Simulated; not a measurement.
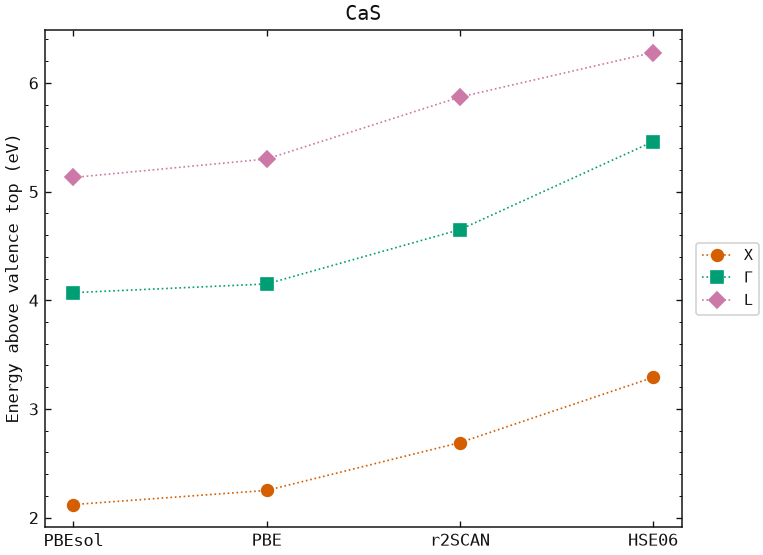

Lowest conduction level at each named k point, counted from the valence-band top at Γ, by several methods on one cell of rocksalt CaS, space group Fm-3m (No. 225), 2 atoms in the primitive cell, volume scaled by a factor 0.96; cubic a = 5.609 Å. All runs are without spin-orbit coupling and carry no moments.

```csv
method,program,X (eV),Γ (eV),L (eV)
PBEsol,unnamed code,2.12,4.07,5.13
PBE,unnamed code,2.25,4.15,5.30
r2SCAN,unnamed code,2.69,4.65,5.87
HSE06,unnamed code,3.29,5.46,6.28
```

What does PBE0 give? It was run as: PBE0, built-in PAW, 6×6×6 k mesh, 420 eV cutoff, Fermi-Dirac smearing of 0.05 eV.

PBE0 keeps the long-range exact exchange that HSE06 screens off, so it lies above HSE06, here by 0.70 eV at X. PBE0 gives 3.99 eV at X, 6.18 eV at Γ and 6.98 eV at L, which is +1.74 eV from PBE at X.

Does PBE0 shift these levels rigidly from PBE?

The shifts are +1.74 eV at X, +2.03 eV at Γ and +1.68 eV at L: a spread of 0.35 eV on a mean of 1.82 eV, so one shift describes them only roughly.

How do the methods rank at X?

From low to high: PBEsol 2.12, PBE 2.25, r2SCAN 2.69, HSE06 3.29, PBE0 3.99 eV.

Settings. PBEsol: built-in PAW, 8×8×8 k mesh, 420 eV cutoff, Fermi-Dirac smearing of 0.05 eV. PBE: built-in PAW, 8×8×8 k mesh, 420 eV cutoff, Fermi-Dirac smearing of 0.05 eV. r2SCAN: built-in PAW, 8×8×8 k mesh, 500 eV cutoff, Fermi-Dirac smearing of 0.05 eV. HSE06: built-in PAW, 6×6×6 k mesh, 420 eV cutoff, Fermi-Dirac smearing of 0.05 eV.

These are five of the 6 methods that were run on this cell. PBEsol, r2SCAN, HSE06 and PBE0: the PAW data sets were made with another functional. LDA, GGA and most meta-GGA functionals understate gaps. HSE06 and PBE0: the k mesh is thin for exact exchange.

Wall time of the runs with 2 atoms in the input: PBEsol single point, 0.79 s on 2 threads; PBE single point, 1.1 s on one thread; r2SCAN single point, 1.7 s on 2 threads; HSE06 single point, 11 s on one NVIDIA H100 GPU, with 2 threads; PBE0 single point, 18 s on one NVIDIA H100 GPU, with 2 threads. They ran on 1 to 2 threads of various AMD EPYC, Arm Neoverse and Intel Xeon processors, plus one NVIDIA H100 GPU for 2 of the runs. This isn't a like-for-like benchmark. The hosts were shared, and the program was a development build.
